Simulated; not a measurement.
Co3O4: geometry relaxation (part 2 of 3)

Co3O4 (Fd-3m, 14 atoms in the cell); DFT PBE, scalar-relativistic, plane waves, PAW, spin-polarised; cutoff 420 eV, 4×4×4 k-mesh, Gaussian smearing of 0.05 eV, collinear spins. The structure derives from an entry of the Crystallography Open Database.

Geometry of the input (Å; fractional positions):
```
0.0000  4.0325  4.0325
4.0325  0.0000  4.0325
4.0325  4.0325  0.0000
Co 0.6250  0.6250  0.6250
Co 0.1250  0.6250  0.6250
Co 0.6250  0.6250  0.1250
Co 0.6250  0.1250  0.6250
Co 0.0000  0.0000  0.0000
Co 0.2500  0.2500  0.2500
O  0.3880  0.3880  0.3880
O  0.4140  0.8620  0.8620
O  0.3880  0.3880  0.8360
O  0.8620  0.4140  0.8620
O  0.8360  0.3880  0.3880
O  0.8620  0.8620  0.8620
O  0.3880  0.8360  0.3880
O  0.8620  0.8620  0.4140
```

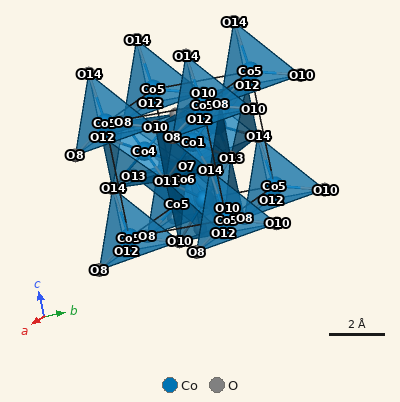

**Figure 1.** The geometry at step 4 of the log (polyhedral view of the cell of the calculation, seen slightly off an axis; polyhedra are completed across the faces of the cell; atoms are numbered from 1 in the order of the input).

## Log, continued
```
SCF iter   1: F=—  HF=-35290.849528 eV  |F-HF|=—  |Δ(HF+E_count)|=         —  Δρ=1.93e-3 (↑1.93e-3 ↓1.25e-3)  dr2=4.26e-3  dr2_m=1.83e-3  M=6.000 μB ∫|m|=6.059 μB  β_m=0.65  ethr=2.68e-6  ⟨swp⟩=2.0  Hψ=6617  notcnv=0
preconditioner: auto → Resta (q_TF=auto, 2.784 Å⁻¹)  ε∞=6.7  [insulator: Δε(μ)=0.374 eV  Ē_g=13.656 eV  σ=0.050 eV  W_gap=1.00  n_scr=58 (ndim 8)  ℏωp=32.5 eV  f_vac=0.042  D(μ)=0.00/eV (n_scr^D=0)  ε∞_Penn≈6.7]
spin=Collinear: Resta preconditioning applied to the charge; magnetization (m = ρ↑ − ρ↓) channel mixes plain (no charge-response kernel on spin).
SCF iter   2: F=—  HF=-35290.848653 eV  |F-HF|=—  |Δ(HF+E_count)|=   8.75e-4  Δρ=9.60e-4 (↑6.62e-4 ↓9.60e-4)  dr2=1.29e-3  dr2_m=2.54e-4  M=6.000 μB ∫|m|=6.059 μB  β_m=0.42  ethr=2.68e-6  ⟨swp⟩=2.0  Hψ=2699  notcnv=0
SCF iter   3: F=—  HF=-35290.849373 eV  |F-HF|=—  |Δ(HF+E_count)|=   7.20e-4  Δρ=5.00e-4 (↑3.43e-4 ↓5.00e-4)  dr2=1.45e-4  dr2_m=1.78e-4  M=6.000 μB ∫|m|=6.059 μB  β_m=0.67  ethr=8.57e-7  ⟨swp⟩=2.4  Hψ=2466  notcnv=0
SCF iter   4: F=—  HF=-35290.850465 eV  |F-HF|=—  |Δ(HF+E_count)|=   1.09e-3  Δρ=2.96e-4 (↑2.23e-4 ↓2.96e-4)  dr2=2.99e-4  dr2_m=6.30e-6  M=6.000 μB ∫|m|=6.059 μB  β_m=0.83  ethr=9.68e-8  ⟨swp⟩=2.1  Hψ=2618  notcnv=0
SCF iter   5: F=—  HF=-35290.850698 eV  |F-HF|=—  |Δ(HF+E_count)|=   2.33e-4  Δρ=1.13e-4 (↑7.60e-5 ↓1.13e-4)  dr2=6.33e-5  dr2_m=8.00e-7  M=6.000 μB ∫|m|=6.058 μB  β_m=0.91  ethr=9.68e-8  ⟨swp⟩=2.0  Hψ=2862  notcnv=0
SCF iter   6: F=—  HF=-35290.850712 eV  |F-HF|=—  |Δ(HF+E_count)|=   1.49e-5  Δρ=3.59e-5 (↑3.59e-5 ↓2.88e-5)  dr2=5.02e-6  dr2_m=1.09e-7  M=6.000 μB ∫|m|=6.058 μB  β_m=0.96  ethr=4.22e-8  ⟨swp⟩=2.0  Hψ=2389  notcnv=0
SCF iter   7: F=—  HF=-35290.850713 eV  |F-HF|=—  |Δ(HF+E_count)|=   8.38e-7  Δρ=3.65e-5 (↑3.07e-5 ↓3.65e-5)  dr2=3.31e-6  dr2_m=2.60e-8  M=6.000 μB ∫|m|=6.058 μB  β_m=0.80  ethr=3.35e-9  ⟨swp⟩=2.0  Hψ=2842  notcnv=0
SCF iter   8: F=—  HF=-35290.850713 eV  |F-HF|=—  |Δ(HF+E_count)|=   2.58e-7  Δρ=1.67e-5 (↑4.05e-6 ↓1.67e-5)  dr2=3.98e-7  dr2_m=7.68e-8  M=6.000 μB ∫|m|=6.058 μB  β_m=0.90  ethr=2.21e-9  ⟨swp⟩=2.0  Hψ=2838  notcnv=0
SCF iter   9: F=—  HF=-35290.850713 eV  |F-HF|=—  |Δ(HF+E_count)|=   8.46e-8  Δρ=1.14e-5 (↑9.48e-6 ↓1.14e-5)  dr2=4.67e-7  dr2_m=3.09e-9  M=6.000 μB ∫|m|=6.058 μB  β_m=0.95  ethr=2.65e-10  ⟨swp⟩=2.0  Hψ=2848  notcnv=0
SCF iter  10: F=-35290.850713 eV  HF=-35290.850713 eV  |F-HF|=3.34e-7  |Δ(HF+E_count)|=   3.24e-7  Δρ=9.75e-6 (↑9.09e-6 ↓9.75e-6)  dr2=3.79e-7  dr2_m=3.21e-10  M=6.000 μB ∫|m|=6.058 μB  ethr=2.65e-10  ⟨swp⟩=2.0  Hψ=4725  notcnv=0
SCF 3 converged in 10 iterations: F = -35290.850713 eV  dr2 = 3.79e-7
relax step   3: F+E_penalty+E_count = -35290.85071313 eV  Δ(F+E_penalty+E_count) = -1.710e-4 eV  max|allowed force component| = 4.348e-3 eV/Å  Δτ_max = 0.0014 Å  P = +0.026 GPa  Ω = 132.888 Å³  energy of the carried Pulay correction = -9.541e-3 eV  (10 SCF iters, dr2 threshold 1.40e-6 eV, accepted)
Initial wavefunctions: pseudopotential atomic-orbital guess (no wavefunctions were taken with the density)
iter 1 solved again at ethr=8.59e-8 eV; its pass at ethr=3.10e-3 eV (dr2=1.29e-4 eV) is discarded
SCF iter   1: F=—  HF=-35290.855319 eV  |F-HF|=—  |Δ(HF+E_count)|=         —  Δρ=3.84e-4 (↑3.84e-4 ↓2.93e-4)  dr2=2.13e-5  dr2_m=1.13e-5  M=6.000 μB ∫|m|=6.058 μB  β_m=0.65  ethr=8.59e-8  ⟨swp⟩=3.8  Hψ=10655  notcnv=0
preconditioner: auto → Resta (q_TF=auto, 2.784 Å⁻¹)  ε∞=6.7  [insulator: Δε(μ)=0.379 eV  Ē_g=13.654 eV  σ=0.050 eV  W_gap=1.00  n_scr=58 (ndim 8)  ℏωp=32.5 eV  f_vac=0.040  D(μ)=0.00/eV (n_scr^D=0)  ε∞_Penn≈6.7]
spin=Collinear: Resta preconditioning applied to the charge; magnetization (m = ρ↑ − ρ↓) channel mixes plain (no charge-response kernel on spin).
SCF iter   2: F=—  HF=-35290.860484 eV  |F-HF|=—  |Δ(HF+E_count)|=   5.16e-3  Δρ=1.38e-4 (↑1.38e-4 ↓1.06e-4)  dr2=3.89e-6  dr2_m=1.44e-6  M=6.000 μB ∫|m|=6.058 μB  β_m=0.56  ethr=1.42e-8  ⟨swp⟩=2.0  Hψ=2442  notcnv=0
SCF iter   3: F=—  HF=-35290.861119 eV  |F-HF|=—  |Δ(HF+E_count)|=   6.36e-4  Δρ=5.56e-5 (↑5.56e-5 ↓4.28e-5)  dr2=5.30e-7  dr2_m=2.29e-7  M=6.000 μB ∫|m|=6.058 μB  β_m=0.71  ethr=2.59e-9  ⟨swp⟩=2.0  Hψ=2344  notcnv=0
SCF iter   4: F=—  HF=-35290.861242 eV  |F-HF|=—  |Δ(HF+E_count)|=   1.23e-4  Δρ=7.93e-6 (↑7.69e-6 ↓7.93e-6)  dr2=2.23e-7  dr2_m=8.10e-10  M=6.000 μB ∫|m|=6.058 μB  β_m=0.71  ethr=3.53e-10  ⟨swp⟩=2.0  Hψ=2285  notcnv=0
SCF iter   5: F=—  HF=-35290.861157 eV  |F-HF|=—  |Δ(HF+E_count)|=   8.49e-5  Δρ=3.72e-6 (↑3.32e-6 ↓3.72e-6)  dr2=6.50e-8  dr2_m=3.27e-10  M=6.000 μB ∫|m|=6.058 μB  β_m=0.86  ethr=1.49e-10  ⟨swp⟩=2.0  Hψ=2424  notcnv=0
SCF iter   6: F=—  HF=-35290.861157 eV  |F-HF|=—  |Δ(HF+E_count)|=   1.22e-7  Δρ=1.57e-6 (↑1.56e-6 ↓1.57e-6)  dr2=1.60e-8  dr2_m=1.08e-10  M=6.000 μB ∫|m|=6.058 μB  β_m=0.91  ethr=4.33e-11  ⟨swp⟩=2.1  Hψ=2335  notcnv=0
SCF iter   7: F=—  HF=-35290.861157 eV  |F-HF|=—  |Δ(HF+E_count)|=   4.41e-9  Δρ=8.65e-7 (↑8.60e-7 ↓8.65e-7)  dr2=1.60e-9  dr2_m=1.38e-11  M=6.000 μB ∫|m|=6.058 μB  β_m=0.96  ethr=1.06e-11  ⟨swp⟩=2.4  Hψ=2551  notcnv=0
SCF iter   8: F=—  HF=-35290.861157 eV  |F-HF|=—  |Δ(HF+E_count)|=   2.04e-9  Δρ=1.50e-6 (↑6.89e-7 ↓1.50e-6)  dr2=5.06e-9  dr2_m=5.04e-10  M=6.000 μB ∫|m|=6.058 μB  β_m=0.84  ethr=1.07e-12  ⟨swp⟩=2.0  Hψ=2848  notcnv=0
SCF iter   9: F=—  HF=-35290.861157 eV  |F-HF|=—  |Δ(HF+E_count)|=  2.18e-11  Δρ=1.81e-6 (↑4.67e-7 ↓1.81e-6)  dr2=6.77e-9  dr2_m=5.65e-10  M=6.000 μB ∫|m|=6.058 μB  β_m=0.92  ethr=1.07e-12  ⟨swp⟩=2.0  Hψ=2680  notcnv=0
SCF iter  10: F=-35290.861157 eV  HF=-35290.861157 eV  |F-HF|=5.53e-10  |Δ(HF+E_count)|=  4.00e-10  Δρ=4.18e-7 (↑3.94e-7 ↓4.18e-7)  dr2=6.81e-10  dr2_m=4.59e-13  M=6.000 μB ∫|m|=6.058 μB  ethr=1.07e-12  ⟨swp⟩=2.1  Hψ=4687  notcnv=0
SCF 4 converged in 10 iterations: F = -35290.861157 eV  dr2 = 6.81e-10
relax step   4: F+E_penalty+E_count = -35290.86115720 eV  Δ(F+E_penalty+E_count) = -1.044e-2 eV  max|allowed force component| = 4.133e-3 eV/Å  Δτ_max = 0.0000 Å  P = +0.148 GPa  Ω = 132.888 Å³  stress off target by 1.48e-1 GPa  SCF on the basis re-selected at this cell (its energy is not comparable with the rows above)  (10 SCF iters)
```

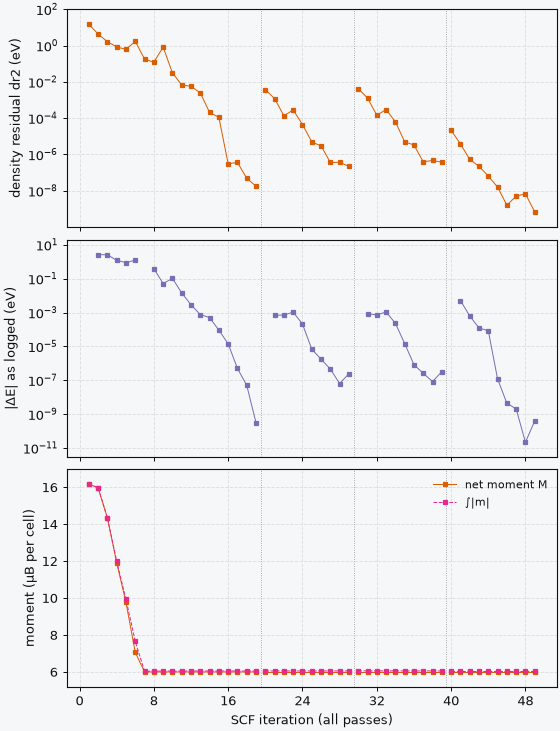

**Figure 2.** Convergence of the self-consistent field: density residual dr2, size of the energy change and magnetic moment against the SCF iteration. The dotted lines part the SCF passes of the relaxation: geometry steps, rejected trials and re-solves on a re-selected basis. The passes take 19, 10, 10 and 10 iterations. The net moment goes from 16.2 to 6.0 μB per cell.

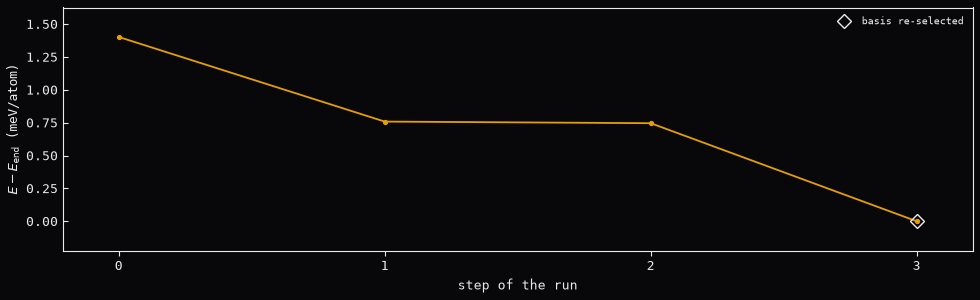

**Figure 3.** Progress of the relaxation, step by step (the first geometry is step 0 here and step 1 in the log). No atom moves by more than 0.005 Å relative to the cell. Cell: a = b = c 8.065 → 8.101 Å (+0.4 %). Volume +1.3 %. Among the contacts that change: Co1–O10 1.917 → 1.927 Å, Co5–O10 1.928 → 1.934 Å. The space group stays Fd-3m (No. 227). After 2 geometry steps the energy has fallen by 0.7 meV per atom. The largest force component goes from 0.071 to 0.0041 eV/Å. The pressure goes from 3.25 to 0.15 GPa. A last SCF at the same geometry on a re-selected plane-wave basis shifts the energy by −0.7 meV per atom. (Atoms are counted from 1 in the order of the input.)

```
basis re-selected at this cell: Δ(F+E_penalty+E_count) = -1.044e-2 eV, ΔP = +0.122 GPa vs the last step (what re-selecting the basis moved, of the pressure what is left beyond the Pulay correction that the steps carried, after the strain that the cell walked since its last selection, with what the two solves' SCF thresholds leave and, on support functions, any second-order correction that the steps lacked; it is no measure of the basis error at this ecutwfc). This SCF's stress stands 1.48e-1 GPa from its target on what of the cell is left free (relax.cell.stress_tol is 3.00e-1 GPa) and its largest allowed force component is 4.13e-3 eV/Å (relax.f_tol is 3.00e-2 eV/Å): within both
WARN: an SCF from ferrimagnetic starting moments (4.00, 4.00, 4.00, 4.00, -4.00, 4.00, 0.00, 0.00, 0.00, 0.00, 0.00, 0.00, 0.00, 0.00 Bohr magnetons, atom by atom) was not made, by what the run has read of turns of its moments that order reads lower: the deck asks for what bars it, or types moments that do (magnetization.spin_polarized, in the input reference, names some of the keys), or the run goes by scf.lower_state_search: light, the default, which as a rule tries one only behind a close that has lost an order of both signs, or on which an open d or half-filled 4f shell of a PAW file has lost a moment that was set nearer to Hund's than to what is left; or, under a Hubbard U, one that names an f shell that the input leaves bare beside given moments, or a larger moment for a shell of low spin that is given one. standard, with a start from the atoms, tries one behind each close (in a relaxation, ahead of its steps or at their end). To set out from that order, type those moments (crystal.atoms[].spin; where shells were raised to Hund's moment, beside crystal.symmetry.detect: false) under scf.lower_state_search: light. The bands of the close that named these starting moments, or of the one ahead of a search that led to it (under cold or Methfessel-Paxton smearing those of the Gaussian ahead of it) read a cost of -65.26 meV for the turn to them, carried on from a small turn (-65.26 by the pairs of d shells alone)
SCF converged after 10 iterations
Magnetization: 6.0000 μB (78.0000 up, 72.0000 down)
Absolute magnetization: 6.0791 μB (∫|ρ↑−ρ↓|, with the PAW one-centre terms)
Spin contamination: 0.1125 ħ² per cell (⟨S²⟩ above its minimum at these occupations)
Per-site moments (μB) at R_I (Å): [(0.1011641836911322, 0.7947632442323237), (0.10116418369113231, 0.7947632442323237), (0.10116418369113235, 0.7947632442323237), (0.1011641836911319, 0.7947632442323237), (2.1782364832994205, 0.7978079359952122), (2.178236483299421, 0.7978079359952123), (0.07323235532484187, 0.7947632442323237), (0.07323235532484233, 0.7947632442323238), (0.07323235532484189, 0.7947632442323237), (0.07323235532484203, 0.7947632442323238), (0.07323235532484212, 0.7947632442323237), (0.07323235532484206, 0.7947632442323246), (0.07323235532484221, 0.7947632442323237), (0.07323235532484212, 0.7947632442323239)]
Free energy (F): -35290.861157 eV
Harris-Foulkes:  -35290.861157 eV  (|F-HF|=5.53e-10)
Internal energy: -35290.861157 eV  (E = F + TS)
E sigma→0 (E₀):  -35290.861157 eV
Fermi energy:    12.546651 eV
--- Per-component energies (eV) ---
  E_band       = -1995.567774
  E_kinetic    = 4086.874829
  E_local      = -23221.085427  (includes V_loc(G=0)·N_el)
  E_nonlocal   = 3132.389377
  E_hartree    = 9586.240130
  E_xc         = -1530.516540
  E_vxc        = -1966.393741  (∫ρ·V_xc dr)
  E_paw        = -10350.013642  (= ΣΔE_a)
  E_vpaw       = -3199.855312  (= ΣTr[D̂ρ^β])
  E_aug_tail   = 0.018944  (compensation charges beyond the density's cutoff)
  E_ewald      = -16994.768828
  E_smearing   = -0.000000  (= −TS)
  E_closure    = -0.000000  (closes the sum)
  Σ components = -35290.861157   (vs F -35290.861157, Δ=0.00e0)
--- Forces (eV/Å), atoms counted from 1 ---
  atom   1  Co     0.00000000    -0.00000000     0.00000000
  atom   2  Co    -0.00000000    -0.00000000    -0.00000000
  atom   3  Co    -0.00000000     0.00000000    -0.00000000
  atom   4  Co     0.00000000     0.00000000    -0.00000000
  atom   5  Co    -0.00000000    -0.00000000     0.00000000
  atom   6  Co    -0.00000000     0.00000000    -0.00000000
  atom   7  O     -0.00413346    -0.00413346    -0.00413346
  atom   8  O      0.00413346    -0.00413346    -0.00413346
  atom   9  O      0.00413346     0.00413346    -0.00413346
  atom  10  O     -0.00413346     0.00413346    -0.00413346
  atom  11  O     -0.00413346     0.00413346     0.00413346
  atom  12  O      0.00413346     0.00413346     0.00413346
  atom  13  O      0.00413346    -0.00413346     0.00413346
  atom  14  O     -0.00413346    -0.00413346     0.00413346
  max |Σ_I F_I| component: 1.30e-17 eV/Å
--- Stress (GPa, compression-positive) ---
        0.148099      -0.000000      -0.000000
       -0.000000       0.148099       0.000000
       -0.000000      -0.000000       0.148099
  P = ⅓ Tr σ = 0.1481 GPa (1.481 kbar)
--- Band table (eV; the first three rows and the last of 16) ---
  k-point 0 ↑: bands = ["-84.2011", "-84.2010", "-82.8649", "-82.8590", "-82.8590", "-82.8590", "-47.4844", "-47.4844", "-47.4844", "-47.4831", "-47.4831", "-47.4831", "-46.2403", "-46.1852", "-46.1852", "-46.1852", "-46.1357", "-46.1357", "-46.1293", "-46.1293", "-46.1293", "-46.1144", "-46.1144", "-46.1144", "-8.3016", "-6.8954", "-6.6057", "-6.6057", "-6.6057", "-6.5699", "-6.5699", "-6.5699", "3.8622", "4.7955", "4.7955", "4.7955", "5.2901", "5.7150", "5.7150", "6.5967", "6.5967", "6.6763", "6.6763", "6.6763", "7.2765", "7.2765", "7.2765", "7.3121", "7.3121", "7.3121", "8.6830", "8.6830", "8.6830", "8.8366", "8.8366", "8.8366", "9.9996", "9.9996", "10.3737", "10.3737", "10.3737", "10.7521", "10.7521", "10.8328", "10.8328", "11.2956", "11.2956", "11.2956", "11.3115", "11.6003", "11.6003", "11.6003", "11.6718", "11.6718", "11.6718", "11.8595", "11.8595", "11.8595", "14.0472", "14.0472", "14.0472", "14.1478", "14.1478", "14.1478", "14.4266", "14.4266", "15.6667", "20.0613", "20.0613", "20.0613", "20.2524", "20.6399", "20.6399", "20.6399", "23.4198", "25.1436", "25.1436", "25.1436", "25.4965", "25.4965", "26.3989", "26.3989", "26.6483", "27.8480", "28.4859"]
```

Run time: a run of the PBE cell relaxation behind this (14 atoms in its input) took 33 s of wall time on 4 threads of Intel Xeon Platinum 8259CL (Skylake/Cascade Lake), with a peak memory of 0.8 GiB. Command: `dft run input.yaml --threads 4 --pin off --max-ram 10240MiB --backend cpu --events-out ev --progress --plain --runs-dir out`. The host was shared, and the program was a development build.
